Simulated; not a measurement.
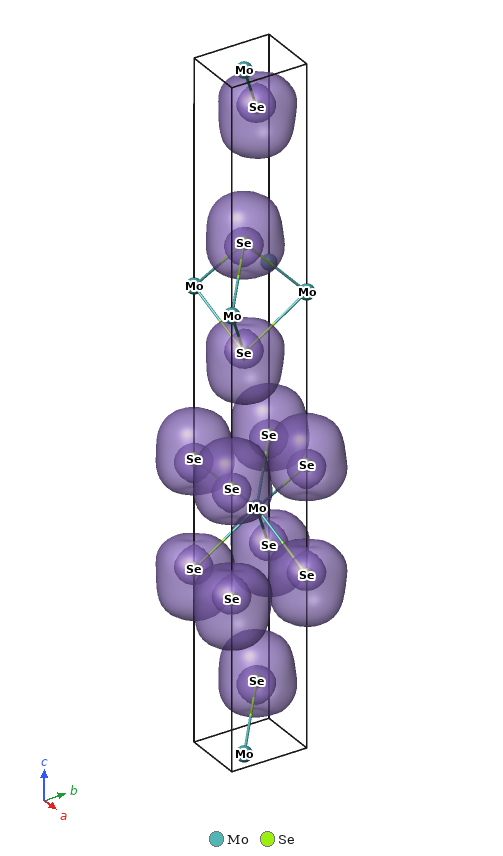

MoSe2. Isosurface of the ELF at 0.65 (purple), seen slightly off an axis. Only the valence region is drawn (cores and ρ < 0.01 e/Å³ removed). Sticks mark near contacts.

Space group R3m; a structure from a database of computed crystals, not necessarily the ambient phase.

The calculation used an electronic-structure code, Kohn-Sham DFT of a periodic cell, PBE, built-in PAW.

In a PAW calculation such maps are meaningful between the atoms, not at the nuclei.

```
CELL_PARAMETERS angstrom
3.34213 0.00000 0.00000
-1.67106 2.89437 0.00000
0.00000 0.00000 20.71565
ATOMIC_POSITIONS crystal
Mo 0.66667 0.33333 0.00009
Mo 0.33333 0.66667 0.33343
Mo 0.00000 0.00000 0.66676
Se 0.00000 0.00000 0.25306
Se 0.66667 0.33333 0.58640
Se 0.33333 0.66667 0.91973
Se 0.33333 0.66667 0.08051
Se 0.00000 0.00000 0.41384
Se 0.66667 0.33333 0.74718
```

**Where are the electrons localised?**

The surface consists of six regions wrapped around Se (the valence shell of each), counted in one cell of 9 atoms. Regions shared between cells count once. Profiles from the grid: Mo–Se (2.55 Å): the ELF is about 0.50 at the midpoint.

The PBE single point behind this (3 atoms in its input) needed 13 s of wall time on 2 threads of Intel Xeon at 2.7 GHz, with a peak memory of 0.49 GiB. The command was `dft run input.yaml --threads 2 --pin off --max-ram 5120MiB --backend cpu --events-out ev --progress --plain --runs-dir out`. The host was shared, so the time is rough. The program was a development build.
